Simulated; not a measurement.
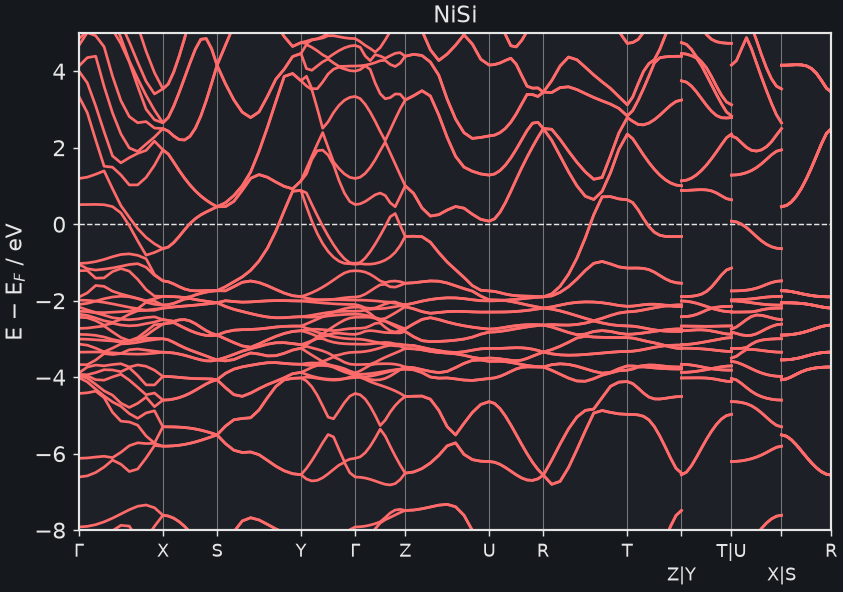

Band structure of NiSi, space group Pnma, 8 atoms in the cell (a = 5.17 Å, b = 3.34 Å, c = 5.60 Å, α = 90.00°, β = 90.00°, γ = 90.00°). Computed with an electronic-structure code: revPBE, built-in PAW, collinear spin, ferromagnetic start that ends with little or no moment, no spin-orbit coupling, 5×8×5 k mesh, 420 eV cutoff, Fermi-Dirac smearing of 0.05 eV. Energies are counted from the Fermi level.

A metal: 4 bands cross the Fermi level along this path. At Γ the nearest levels lie 1.02 eV below and 0.52 eV above the Fermi level.

The PAW data sets were made with another functional. The cell is at 4 GPa in this functional. Bands are joined in order of energy, so crossings between the computed points show as kinks or gaps. In reduced coordinates of the cell that was run, X is (0, −0.5, 0), S is (−0.5, −0.5, 0), Y is (−0.5, 0, 0), Z is (0, 0, −0.5), U is (0, −0.5, −0.5), R is (−0.5, −0.5, −0.5) and T is (−0.5, 0, −0.5).

Time and hardware: the revPBE band structure behind this (8 atoms in its input) took 30 s on 4 threads of AMD EPYC 7R43 (Zen 3), with a peak memory of 0.95 GiB. The host was shared, so the time is rough. The program was a development build.
